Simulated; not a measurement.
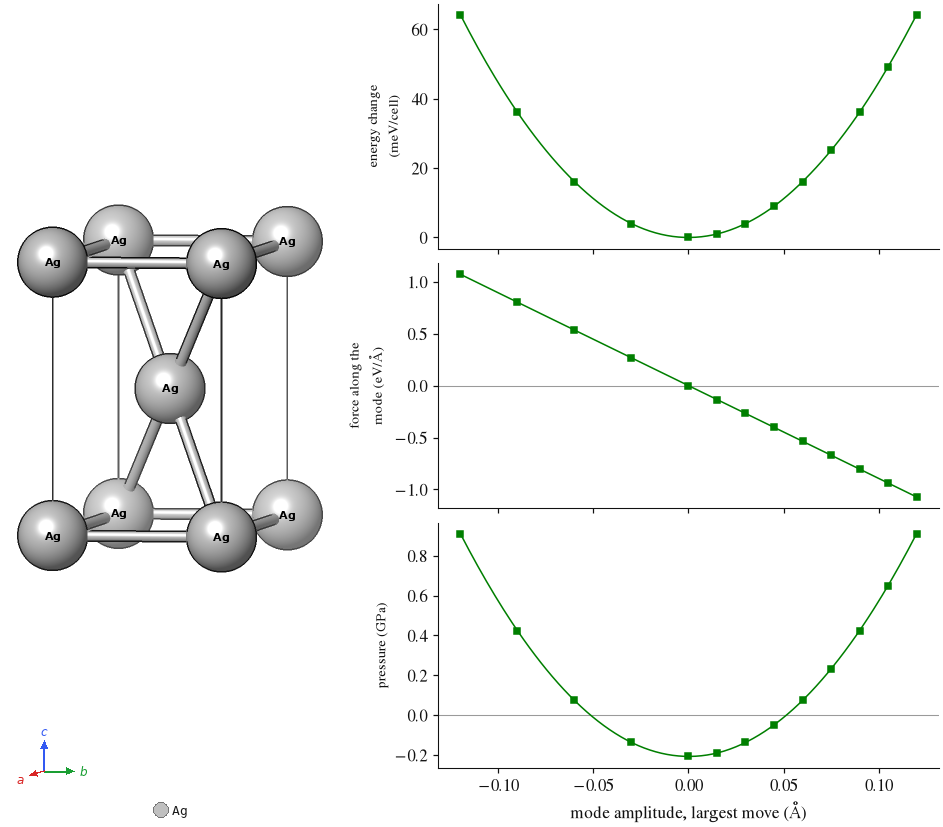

The figure shows the energy change, force along the mode and pressure against mode amplitude for Ag, space group Im-3m (No. 229). The cell is drawn beside the plot.

Structure:
```yaml
crystal:
  lattice:
    - [-1.63427, 1.63427, 1.63427]
    - [1.63427, -1.63427, 1.63427]
    - [3.26854, 3.26854, 0.00000]
  atoms:
    - { symbol: Ag, position: [0.00000, 0.00000, 0.00000] }
    - { symbol: Ag, position: [0.50000, 0.50000, 0.50000] }
```

Displacement pattern for amplitude 1 (x, y, z for each atom, in the order of the cell):
```
atom     x     y      z
 Ag1  0.00  0.00   1.00
 Ag2  0.00  0.00  -1.00
```

Calculation: a normal mode of the cell frozen into a crystal at growing amplitude, by plane-wave density functional theory with PAW datasets, free energies less that of the undisturbed cell, pressure positive in compression; scalar-relativistic. Level: r2SCAN, no spin polarisation.

- wave cutoff: 500 eV
- k mesh: 22×22×14
- occupations: Gaussian
- smearing width: 0.15 eV
- k shift: (0, 0, 0) (mesh steps)
- start: relaxed

The points at mode amplitude −0.09, −0.03, 0.06 and 0.12 follow from computed ones by symmetry.

Does the undistorted structure sit at the bottom of the curve?

Yes: the energy rises on both sides of the starting structure, which is therefore a minimum along this path.

Read off the course of the force along the mode.

It falls from 1.07 eV/Å at mode amplitude −0.120 Å to −1.07 eV/Å at 0.120 Å, and changes sign near 0.000 Å.

The computed values:

```
mode amplitude, largest move (Å)  energy change (meV/cell)  force along the mode (eV/Å)  pressure (GPa)
                          -0.120                      64.2                         1.07           0.910
                          -0.090                      36.1                         0.80           0.424
                          -0.060                      16.1                         0.54           0.074
                          -0.030                       4.0                         0.27          -0.137
                           0.000                       0.0                         0.00          -0.207
                           0.015                       1.0                        -0.13          -0.190
                           0.030                       4.0                        -0.27          -0.137
                           0.045                       9.0                        -0.40          -0.049
                           0.060                      16.1                        -0.54           0.074
                           0.075                      25.1                        -0.67           0.232
                           0.090                      36.1                        -0.80           0.424
                           0.105                      49.2                        -0.94           0.650
                           0.120                      64.2                        -1.07           0.910
```

Cost: 9 of the runs behind this (r2SCAN single point; inputs of 2 atoms) needed 20 to 49 s of wall time each (median 35 s), on 2 threads of virtual AMD Turin (Zen 5). Launch command: `dft run input.yaml --threads 2 --pin off --max-ram 5120MiB --backend cpu --events-out ev --progress --plain --runs-dir out`. The hosts were shared, so the times are rough. The program was a development build.
